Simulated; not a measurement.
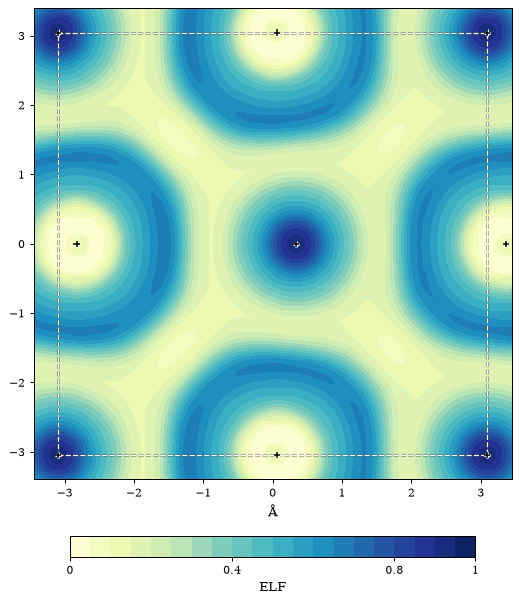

The electron localisation function on a plane through atoms (crosses mark nuclei in the plane).

These are results of an electronic-structure code, DFT, PBE, PAW with the program's default frozen-core files, scalar-relativistic, not measurements.

Candidates:
A. CdTe, a = 6.13 Å, b = 6.19 Å, c = 6.09 Å, α = 90.00°, β = 90.00°, γ = 90.00°. Space group Cmcm; a cell that goes back to a database of computed crystals (as listed there, or changed since), not necessarily the ambient phase.
B. ZrN, a = 3.23 Å, b = 3.23 Å, c = 4.66 Å, α = 90.00°, β = 90.00°, γ = 90.00°. Space group I4/mmm; changed on purpose from its base cell (zz strain of +2 %, PAW files); computed without spin polarisation.
C. Rh, a = 2.74 Å, b = 2.74 Å, c = 3.80 Å, α = 90.00°, β = 90.00°, γ = 90.00°. Space group I4/mmm; changed on purpose from its base cell (equal xx and yy strain of +2 %, PAW files); computed pressure about −4 GPa in this cell; computed without spin polarisation.

Which system is this?

Candidate A: CdTe on the (100) plane of the conventional cell, which holds Cd and Te. Cd–Te (3.03 Å): the ELF peaks at about 0.65 in the valence shell of Te, 1.2 Å from its nucleus, and drops to about 0.15 between the two atoms. Cd–Te (3.16 Å): the ELF peaks at about 0.65 in the valence shell of Te, 1.3 Å from its nucleus, and drops to about 0.15 between the two atoms.

Time and hardware: 3 timed runs behind this took 3.5 to 71 s of wall time each, on one thread of Arm Neoverse V1. Launch command of the longest: `dft run input.yaml --threads 1 --pin off --max-ram 4096MiB --backend cpu --events-out ev --progress --plain --runs-dir out`. The hosts were shared, and the program was a development build.
